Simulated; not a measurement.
Single-point calculation of MoS$_{2}$ (part 2 of 2)

Continued. System: MoS$_{2}$ (slab, 18 atoms in the cell). Method: DFT PBE+D3(BJ), scalar-relativistic, plane waves, PAW, no spin polarisation; cutoff 420 eV, 9×9×1 k-mesh, Gaussian smearing of 0.1 eV. The structure derives from an entry of the Crystallography Open Database. It belongs to a series of runs on one base structure; here: the substrate alone at its places in the stack.

Geometry of the input (Å; fractional positions):
```
5.4611  0.0000  0.0000
-2.7305  4.7294  0.0000
0.0000  0.0000  32.4409
S  0.3311  0.3311  0.2265
S  0.6644  -0.0023  0.2265
S  -0.0023  0.6644  0.2265
Mo 0.6644  0.6644  0.2748
Mo -0.0023  0.3310  0.2748
Mo 0.3310  -0.0023  0.2748
S  0.3310  0.3310  0.3230
S  0.6644  -0.0023  0.3230
S  -0.0023  0.6644  0.3230
S  -0.0028  -0.0028  0.4114
S  0.3305  0.6638  0.4114
S  0.6638  0.3305  0.4114
Mo 0.3305  0.3305  0.4597
Mo 0.6638  -0.0029  0.4597
Mo -0.0029  0.6638  0.4597
S  -0.0028  -0.0028  0.5082
S  0.3306  0.6639  0.5082
S  0.6639  0.3306  0.5082
```

Output, continued:
```
  k-point 0: bands = ["-60.5963", "-60.5486", "-60.5486", "-60.5182", "-60.4704", "-60.4704", "-34.8181", "-34.8181", "-34.7722", "-34.7722", "-34.7550", "-34.7427", "-34.7427", "-34.6963", "-34.6963", "-34.6781", "-34.6616", "-34.6616", "-34.5843", "-34.5843", "-34.5114", "-34.5114", "-34.4351", "-34.4351", "-14.0399", "-13.8300", "-12.7621", "-12.4600", "-11.7281", "-11.7281", "-11.6684", "-11.6684", "-11.6633", "-11.6633", "-11.5978", "-11.5978", "-5.7916", "-5.2698", "-5.2698", "-5.2168", "-5.2168", "-5.1390", "-4.4839", "-4.4839", "-4.3798", "-4.3798", "-3.9119", "-3.9119", "-3.8908", "-3.8908", "-3.3501", "-3.3501", "-3.2914", "-3.2914", "-2.6951", "-2.6951", "-2.6309", "-2.6309", "-2.3351", "-2.3345", "-2.2767", "-2.2767", "-2.1780", "-2.0098", "-2.0098", "-1.8313", "-1.8313", "-1.2157", "-1.2134", "-1.1491", "-1.1491", "-0.9909", "-0.0050", "0.2318", "0.2318", "0.3166", "0.3166", "0.8338", "2.0188", "2.0188", "2.0836", "2.0836", "3.0397", "3.0422", "3.1341", "3.1346", "3.2116", "3.2116", "3.2385", "3.2385", "3.2895", "3.2901", "3.3999", "3.4007", "3.8997", "3.8997"]
  k-point 1: bands = ["-60.5946", "-60.5496", "-60.5493", "-60.5165", "-60.4714", "-60.4712", "-34.8441", "-34.8374", "-34.7688", "-34.7619", "-34.7517", "-34.7414", "-34.7371", "-34.6748", "-34.6656", "-34.6635", "-34.6630", "-34.6613", "-34.5862", "-34.5857", "-34.5282", "-34.5153", "-34.4520", "-34.4390", "-13.9764", "-13.7669", "-12.7326", "-12.4357", "-11.7967", "-11.7773", "-11.7149", "-11.7028", "-11.6898", "-11.6850", "-11.6301", "-11.6242", "-5.7199", "-5.1932", "-5.1759", "-5.1383", "-5.1216", "-5.0679", "-4.7814", "-4.7689", "-4.6816", "-4.6141", "-3.8009", "-3.6505", "-3.6094", "-3.6050", "-3.2489", "-3.2165", "-3.1732", "-3.0037", "-2.8537", "-2.7867", "-2.6849", "-2.6647", "-2.4792", "-2.4207", "-2.3468", "-2.2692", "-2.2106", "-1.8920", "-1.8741", "-1.7417", "-1.6987", "-1.5795", "-1.3237", "-1.2581", "-1.0826", "-0.7111", "-0.0118", "0.0907", "0.1218", "0.1753", "0.2122", "0.7416", "2.1597", "2.1618", "2.2281", "2.2509", "2.9671", "3.0455", "3.1104", "3.1583", "3.1937", "3.2232", "3.2580", "3.2673", "3.2722", "3.2884", "3.3246", "3.3413", "3.6875", "3.7393"]
  k-point 2: bands = ["-60.5898", "-60.5528", "-60.5510", "-60.5117", "-60.4746", "-60.4728", "-34.8782", "-34.8460", "-34.8029", "-34.7705", "-34.7423", "-34.6951", "-34.6827", "-34.6697", "-34.6662", "-34.6653", "-34.6193", "-34.6068", "-34.5925", "-34.5890", "-34.5749", "-34.5269", "-34.4988", "-34.4507", "-13.7914", "-13.5835", "-12.6466", "-12.3653", "-12.0027", "-11.8799", "-11.8754", "-11.7961", "-11.7804", "-11.7449", "-11.7084", "-11.6774", "-5.5215", "-5.2222", "-5.0843", "-5.0385", "-4.9955", "-4.9153", "-4.8741", "-4.8678", "-4.8382", "-4.7899", "-3.8456", "-3.6037", "-3.5071", "-3.4045", "-3.0813", "-2.9777", "-2.8501", "-2.8471", "-2.8373", "-2.7888", "-2.7812", "-2.7564", "-2.6930", "-2.4358", "-2.2010", "-2.0852", "-2.0699", "-2.0250", "-1.7566", "-1.6604", "-1.5967", "-1.5937", "-1.5689", "-1.4118", "-0.9372", "-0.5157", "-0.2042", "-0.1165", "-0.0677", "-0.0466", "0.0570", "0.4491", "2.3136", "2.4094", "2.4830", "2.5744", "2.7268", "2.7928", "2.8801", "2.9915", "3.0307", "3.1544", "3.1711", "3.3098", "3.3410", "3.3658", "3.4814", "3.5193", "3.5579", "3.5697"]
  k-point 24: bands = ["-60.5742", "-60.5657", "-60.5538", "-60.4961", "-60.4875", "-60.4756", "-34.9172", "-34.8418", "-34.7808", "-34.7151", "-34.7117", "-34.7052", "-34.6951", "-34.6716", "-34.6394", "-34.6346", "-34.6179", "-34.6091", "-34.6086", "-34.5944", "-34.5739", "-34.5331", "-34.5325", "-34.4977", "-13.1323", "-12.9371", "-12.7240", "-12.5443", "-12.3396", "-12.1480", "-12.1180", "-12.0257", "-11.9681", "-11.9132", "-11.8457", "-11.7615", "-5.6672", "-5.5451", "-5.0277", "-4.9882", "-4.7503", "-4.6586", "-4.5825", "-4.5115", "-3.9627", "-3.8642", "-3.7754", "-3.7222", "-3.6148", "-3.5709", "-3.5388", "-3.4387", "-3.3274", "-3.1704", "-3.0311", "-2.9422", "-2.8633", "-2.8369", "-2.7913", "-2.6343", "-1.8695", "-1.8548", "-1.7737", "-1.6760", "-1.5990", "-1.4922", "-0.9763", "-0.8763", "-0.8467", "-0.8105", "-0.7363", "-0.5934", "-0.5786", "-0.4875", "-0.4791", "-0.4074", "-0.3479", "-0.2416", "2.0087", "2.0770", "2.4092", "2.4256", "2.5903", "2.6624", "2.7378", "2.7535", "2.8315", "2.8609", "2.9004", "3.0562", "3.0625", "3.1945", "3.2479", "3.3888", "4.0879", "4.3381"]
```

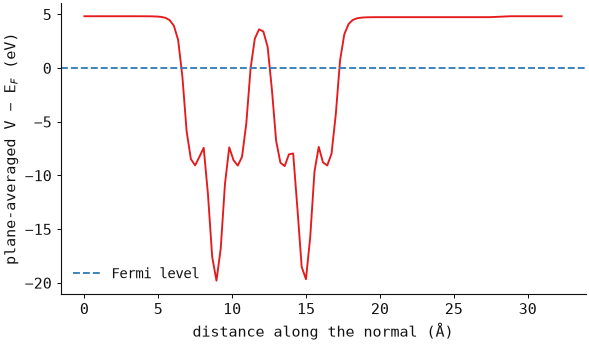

**Figure 1.** Plane average of the electrostatic potential energy of an electron across the cell, from the Fermi level. The vacuum level lies 4.74 eV above the Fermi level on the upper side and 4.82 eV on the lower.

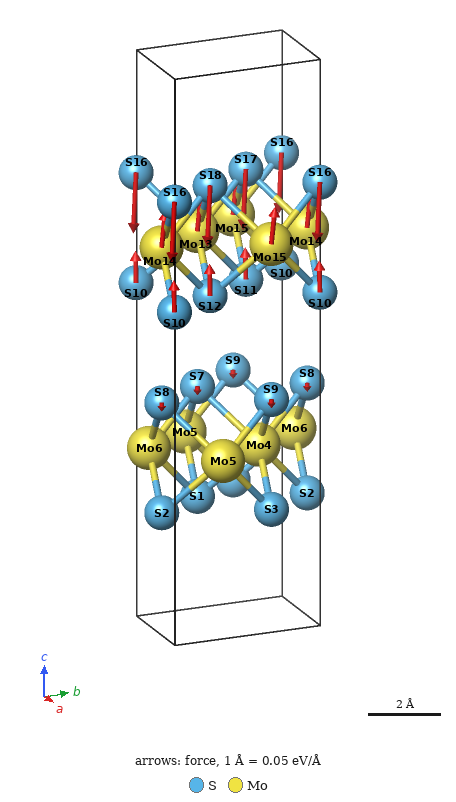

**Figure 2.** Forces on the atoms as red arrows (ball-and-stick view of the cell of the calculation, with the vacuum cut short, seen slightly off an axis; atoms are numbered from 1 in the order of the input). The largest act on S16, S17, S18 (0.09 eV/Å); Mo13, Mo14, Mo15 (0.05 eV/Å); S10, S11, S12 (0.05 eV/Å). The geometry is not a stationary point of this energy.

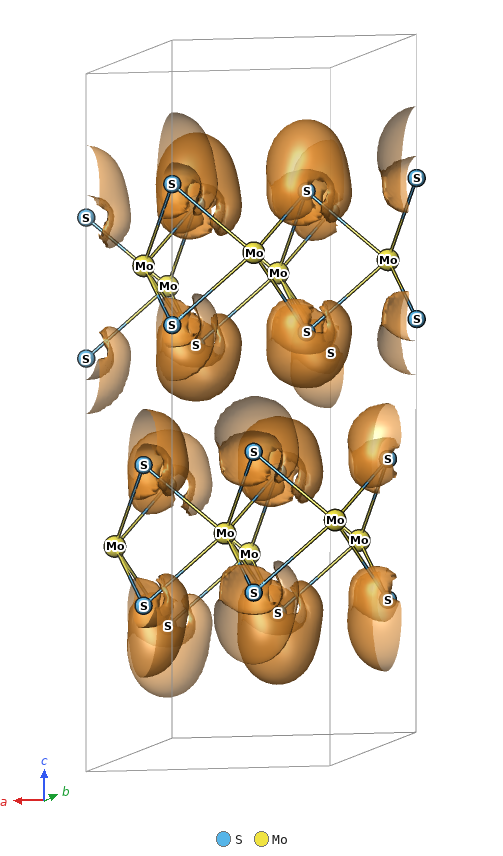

**Figure 3.** Isosurface of the ELF at 0.8 (orange), seen at an oblique angle. Only the valence region is drawn (cores and ρ < 0.01 e/Å³ removed). Sticks mark near contacts. Counts are for one cell; the picture repeats the cell along the surface.  Values along the shortest contacts: Mo–S (2.40 Å): the ELF is about 0.45 at the midpoint. Core electrons are frozen (PAW), so the fields are smoothed inside the atomic spheres.

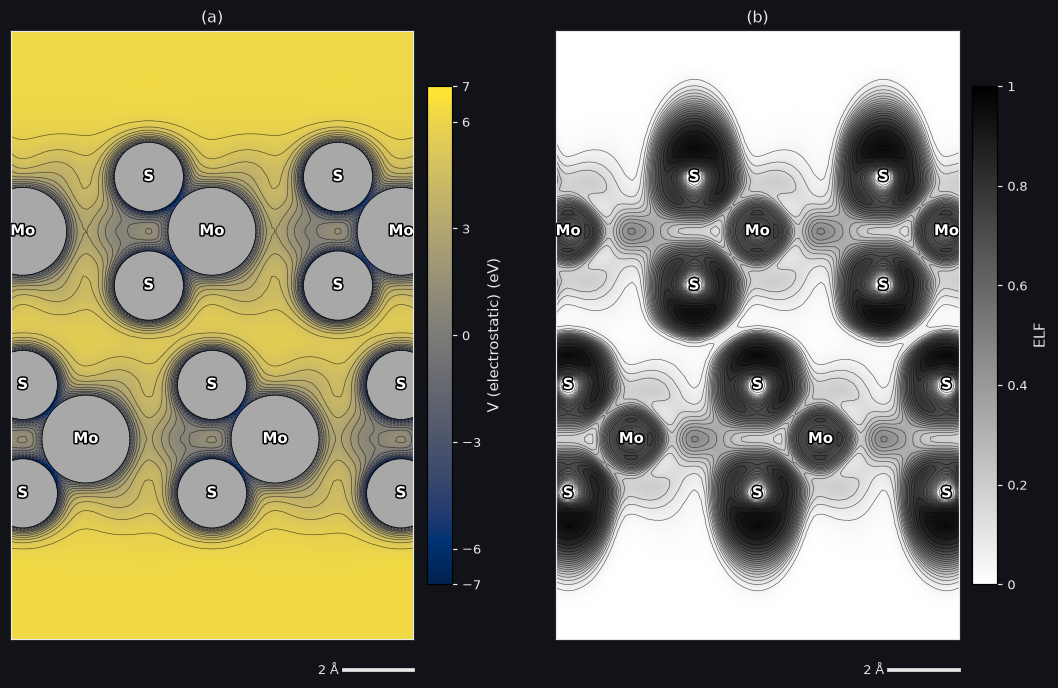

**Figure 4.** (a) electrostatic potential energy of an electron; (b) electron localisation function on the (11̄0) plane of the calculation cell, a cut from vacuum to vacuum. Grey discs, where drawn, cover atomic cores. The section cuts through S and Mo sites. Mo–S (2.40 Å): the ELF is about 0.45 at the midpoint. The strong features right at Mo lie inside the PAW spheres (semicore, d or f shells) and say nothing about bonding.

Timing: the PBE+D3(BJ) single point behind this (18 atoms in its input) needed 28 s on 8 threads of Intel Xeon Platinum 8488C (Sapphire Rapids), with a peak memory of 3.8 GiB. Command: `dft run input.yaml --threads 8 --pin off --max-ram 20480MiB --backend cpu --events-out ev --progress --plain --runs-dir out`. The host was shared, and the program was a development build.
